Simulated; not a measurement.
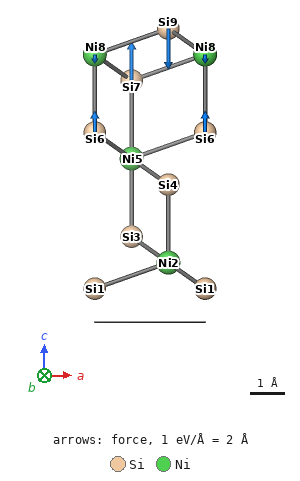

Starting geometry of a slab of composition Si$_{2}$Ni (cut from the Fm-3m phase) with the computed forces as blue arrows. Style: ball-and-stick. Shown: the 1 × 2 repeat of the cell, outlined in the plane, without the vacuum, along the b axis.

Case: clean slab, lower half held. The slab is the (1 1 1) face of Si2Ni. 4 atoms are held fixed.

All numbers below come from DFT PBEsol, scalar-relativistic, plane waves, PAW.

Input
```yaml
crystal:
  lattice:
    - [3.812302362, 0.0, 0.0]
    - [-1.906151181, 3.3015506924, 0.0]
    - [0.0, 0.0, 24.7818296101]
  atoms:
    - { symbol: Si, position: [0.0, 0.0, 0.3429932387] }
    - { symbol: Ni, position: [0.6666666667, 0.3333333333, 0.374394591] }
    - { symbol: Si, position: [0.3333333333, 0.6666666667, 0.4057959432] }
    - { symbol: Si, position: [0.6666666667, 0.3333333333, 0.4685986477] }
    - { symbol: Ni, position: [0.3333333333, 0.6666666667, 0.5] }
    - { symbol: Si, position: [0.0, 0.0, 0.5314013523] }
    - { symbol: Si, position: [0.3333333333, 0.6666666667, 0.5942040568] }
    - { symbol: Ni, position: [0.0, 0.0, 0.625605409] }
    - { symbol: Si, position: [0.6666666667, 0.3333333333, 0.6570067613] }
basis:
  ecutwfc: 420
kpoints:
  mp_grid: { grid: [9, 9, 1] }
hamiltonian:
  xc: pbesol
scf:
  occupations: { method: gaussian, width: 0.1 }
output:
  forces: true
  eigenvalues: true
  write_density: true
  write_potential: true
  elf: true
  volumetric_format: npy
relax:
  adjacent_minimum: "off"
  f_tol: 0.03
  max_steps: 70
  constraints: [{ sites: [0, 1, 2, 3] }]
efield:
  axis: 3
  dipole_correction: true
  ramp_width: 0.04
```

Run as
```bash
dft run input.yaml --threads 4 --pin off --max-ram 10240MiB --backend cpu --events-out ev --progress --plain --runs-dir out
```

What follows when this structure is relaxed?

It isn't relaxed: the largest force vector, on Si9, is 0.62 eV/Å. The final displacements follow the starting forces only in part (cosine between the two patterns 0.83). Si9 moves most: 0.12 Å along the normal (−c). Largest moves by element: Si 0.12 Å, Ni 0.03 Å. The cell doesn't change. Some distances before and after: Si6–Ni8 2.335 → 2.293 Å, Ni8–Si9 2.335 → 2.305 Å, Si7–Ni8 2.335 → 2.316 Å, Ni5–Si7 2.335 → 2.352 Å. Bond angles that change, for instance: Ni8–Si9–Ni8 109.5° → 111.6°. The energy falls by 50.9 meV per cell of the calculation in 2 accepted moves (3 points after the start). The largest force component left free by the constraints goes from 0.62 to 0.024 eV/Å. 1 step only repeated the SCF at the same geometry. Cost: 8 s on 4 threads of AMD EPYC 9R45 96-Core Processor (Zen 5), on a shared host, peak memory 0.75 GiB.

Limits of the set-up: an element that often carries a moment was run without spin polarisation.
